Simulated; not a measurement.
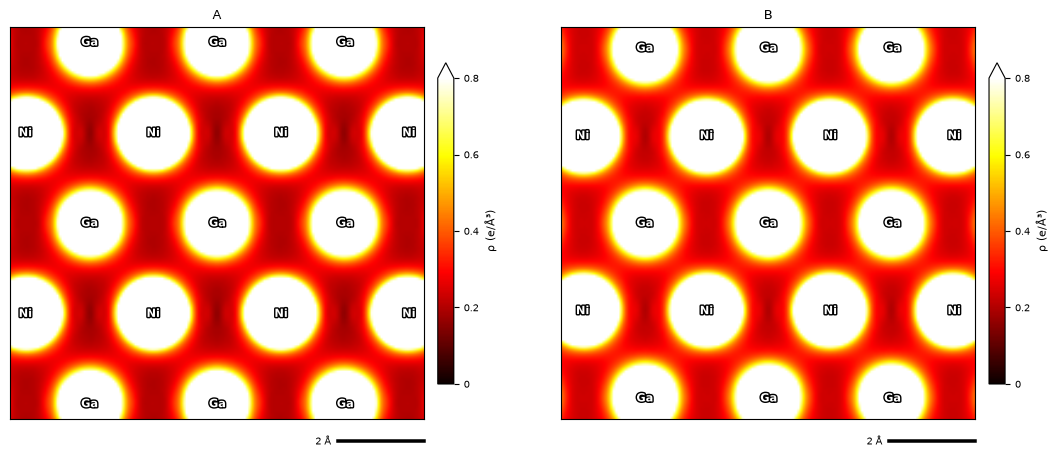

GaNi. The valence charge density (pseudo) of two cells that differ in size, on the (110) plane of each (indices in the axes of the calculation cell), at one length scale and on one colour scale; one has 11.9 and the other 13.1 Å³ an atom.

Space group Pm-3m; computed without spin polarisation.

Method: DFT r2SCAN, scalar-relativistic, plane waves, PAW.

Core electrons are frozen (PAW), and the valence fields are smoothed inside the atomic spheres.

The larger cell:

```xyz
2
Lattice="2.9708 0.0000 0.0000 0.0000 2.9708 0.0000 0.0000 0.0000 2.9708" Properties=species:S:1:pos:R:3 pbc="T T T"
Ga    0.0000    0.0000    0.0000
Ni    1.4854    1.4854    1.4854
```

The smaller cell: a = 2.878 Å, b = 2.878 Å, c = 2.878 Å, α = 90.00°, β = 90.00°, γ = 90.00°.

**Which panel shows the smaller cell, and what does the compression change?**

Panel B is the smaller cell, by 9 % in volume. From the larger cell to the smaller, Ga–Ni goes from 2.57 to 2.49 Å, and the density at its midpoint from 0.28 to 0.32 e/Å³; the pressure goes from −13 to 0.0 GPa.

Of two timed runs behind this (r2SCAN single point; inputs of 2 atoms), the shorter needed 11 s of wall time and the longer 49 s, on one thread of virtual AMD Turin (Zen 5). The hosts were shared, so the times are rough. The program was a development build.
